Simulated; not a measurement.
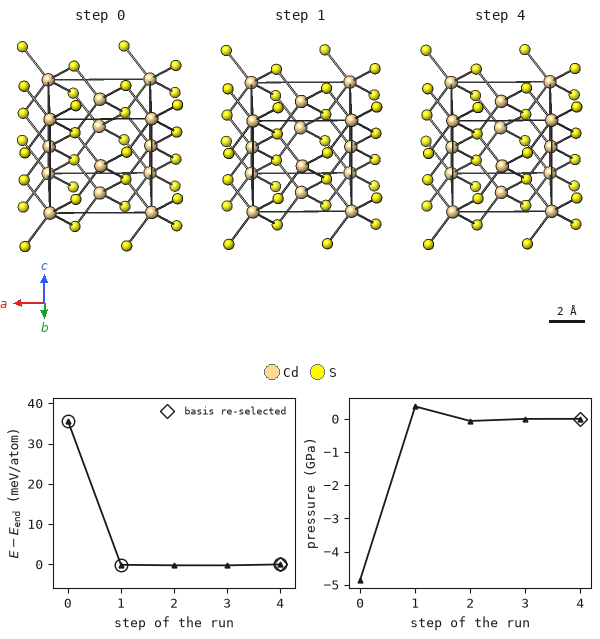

Frames of a relaxation of a crystal of CdS (built on the measured structure type), marked on the history of the run. The picture is a ball-and-stick view of the conventional cell (4 times the calculation's cell), seen from a free direction. Lengths and directions refer to the drawn axes.

Theory: DFT, LDA, plane waves, PAW.

Input file:
```yaml
crystal:
  lattice:
    - [0.0, 2.9632110667, 2.9632110667]
    - [2.9632110667, 0.0, 2.9632110667]
    - [2.9632110667, 2.9632110667, 0.0]
  atoms:
    - { symbol: Cd, position: [0.0, 0.0, 0.0] }
    - { symbol: S, position: [0.25, 0.25, 0.25] }
kpoints:
  mp_grid: { grid: [6, 6, 6] }
hamiltonian:
  xc: lda
scf:
  occupations: { method: fermi_dirac, width: 0.02 }
relax:
  f_tol: 0.005
  cell: {}
```

Launched with:
```bash
dft run input.yaml --threads 2 --pin off --max-ram 2211MiB --backend cpu --events-out ev --progress --plain --runs-dir out
```

What happens along the run?

After 3 accepted moves (4 points after the start) the energy has fallen by 35.6 meV per atom. All forces vanish by symmetry, so only the cell relaxes. Pressure: −4.85 GPa at the start and 0.00 GPa at the end. The SCF was repeated once at an unchanged geometry on a basis and grid sized afresh for the cell, which shifted the energy by 0.2 meV per atom at most. No atom moves by more than 0.005 Å relative to the cell. The volume changes by −8.3 %, with a = b = c 5.926 → 5.757 Å (−2.9 %). Near-neighbour distances that change, for instance: Cd1–S2 2.566 → 2.493 Å. The space group stays F-43m (No. 216). The run took about 9 core-seconds on a shared host. Energy changes below include the shifts from bases selected anew. From step 0 to 1: volume −8.8 %, energy −35.7 meV per atom. From step 1 to 4: volume +0.5 %, energy +0.1 meV per atom.

```
step  E − E(0), meV/atom  pressure, GPa  volume, Å³/atom                      note
   0                0.00          -4.85           26.019                          
   1              -35.72           0.38           23.719                          
   2              -35.85          -0.06           23.871                          
   3              -35.86           0.00           23.849                          
   4              -35.63           0.00           23.849  same geometry, new basis
```
